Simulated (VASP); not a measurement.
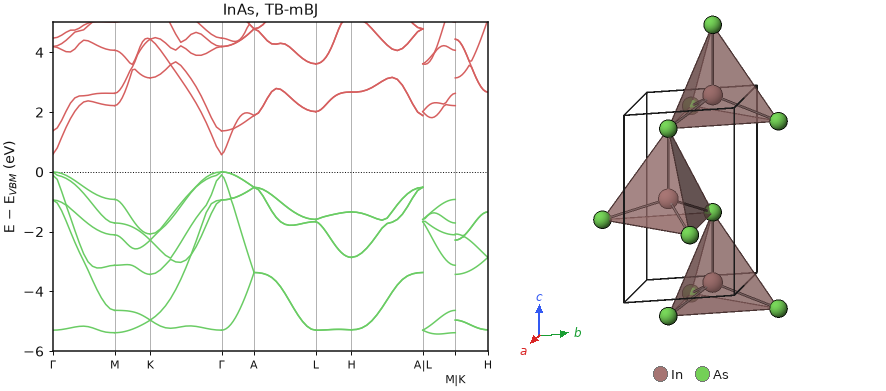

What does this figure show?

Band structure of wurtzite InAs, space group P6_3mc, 4 atoms in the cell (a = 4.311 Å, c = 7.089 Å (hexagonal axes)), beside the structure. VASP 6.6.1; TB-mBJ, VASP PAW PBE potentials, release 64 (In_d, As), no spin polarisation, no spin-orbit coupling, 7×7×4 k mesh, 520 eV cutoff. Energies are counted from the top of the valence band.

The material is gapped. The gap along this path is 0.59 eV and direct: both edges lie at Γ. Two bands meet at the valence-band top at Γ: it is doubly degenerate (spin aside). The next level lies only 0.11 eV lower. The top valence band spans 2.1 eV and the lowest conduction band 3.0 eV. The direct gaps are 3.61 eV at L, 3.14 eV at M and 4.01 eV at H.

The PAW data sets were made with another functional. Spin-orbit coupling is left out, which matters for In and As. This is a model potential built to give gaps, with no total energy. The usual form of InAs is zincblende.

The TB-mBJ band structure behind this (4 atoms in its input) needed 4.6 min on one MPI rank of AMD EPYC 9R45 (Zen 5). The command was `mpirun -np 1 vasp_std > vasp.out`. The host was shared with other jobs, which can slow a run.
